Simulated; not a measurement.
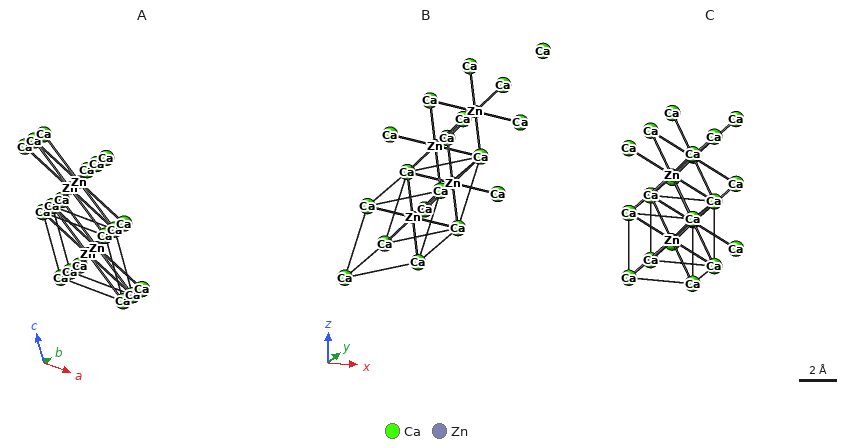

A scan of crystalline CaZn (Pm-3m): the ratio of the cell's length along [111] to its lengths across, counted as 1 for the reference, is changed at fixed volume (a trigonal path), with the atoms kept at their fractional coordinates. x, y and z are the Cartesian axes of the input. Style: ball-and-stick. Shown: the cell of the calculation, repeated 1 × 2 × 2 with one cell outlined, slightly off an axis.

Computed with DFT r2SCAN, scalar-relativistic, plane waves, PAW. (plane-wave cutoff 500 eV; k-point mesh 14 × 14 × 14; occupations gaussian; smearing width 0.15 eV; no spin polarisation). Energies (free energies at the smearing named) are counted from the cell as listed in its source, which wasn't relaxed.

Order these geometries by energy, lowest first.

Lowest first: C (the relative ratio 1.00, 0 meV/atom), B (the relative ratio 2.00, 288 meV/atom), A (the relative ratio 0.50, 2996 meV/atom). Over the whole scan: the lowest computed point lies at the relative ratio 1.00 (0 meV/atom). The end points stand at 2996 meV/atom (0.50) and 288 meV/atom (2.00). The distortion takes the space group from Pm-3m to R-3m, except for Fm-3m at 2.00. At the relative ratio 2.00 the cell of the drawing goes a 3.649 → 4.096 Å, b 3.649 → 4.096 Å, c 3.649 → 4.096 Å, α 90.0° → 60.0°, β 90.0° → 60.0°, γ 90.0° → 60.0°.

Timing: 6 of the runs behind this (r2SCAN single point; inputs of 2 atoms) took 5 to 13 s of wall time each (median 12 s), on one thread (processor not recorded). Launch command: `dft run input.yaml --threads 1 --pin off --max-ram 1228MiB --backend cpu --events-out ev --progress --plain --runs-dir out`. The program was a development build.
